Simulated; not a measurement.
Take the following structure.

```
Ta
1.0
     3.28239    0.00000    0.00000
     0.00000    3.28239    0.00000
     0.00000    0.00000    4.22000
Ta
2
Direct
  0.00000 0.00000 0.00000
  0.50000 0.50000 0.50000
```

What would you see if this were drawn?

The element is tantalum. The atoms follow space group I4/mmm (No. 139); the Bravais lattice is body-centred tetragonal. The cell holds two atoms. About every Ta there are twelve Ta in a cuboctahedral arrangement at 3.14 to 3.28 Å. The bonds build a three-dimensional framework.

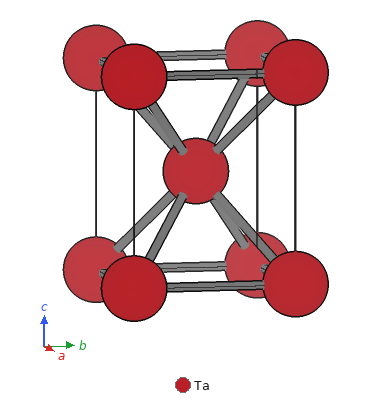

The image is a ball-and-stick drawing of a crystal, viewed slightly off an axis. The edges of the conventional unit cell are marked. Colours: tantalum red.

Its origin is a structure as deposited in the Crystallography Open Database. The cell was then strained or its atoms displaced on purpose. The program was used for an electronic-structure calculation on it.

At this level of theory the cell isn't at rest (stretched, at -33 GPa), so its distances can differ from those at equilibrium, the more so the softer the solid.

Run time: the LDA single point behind this took 7.9 s of wall time on one thread (processor not recorded). The program was a development build.
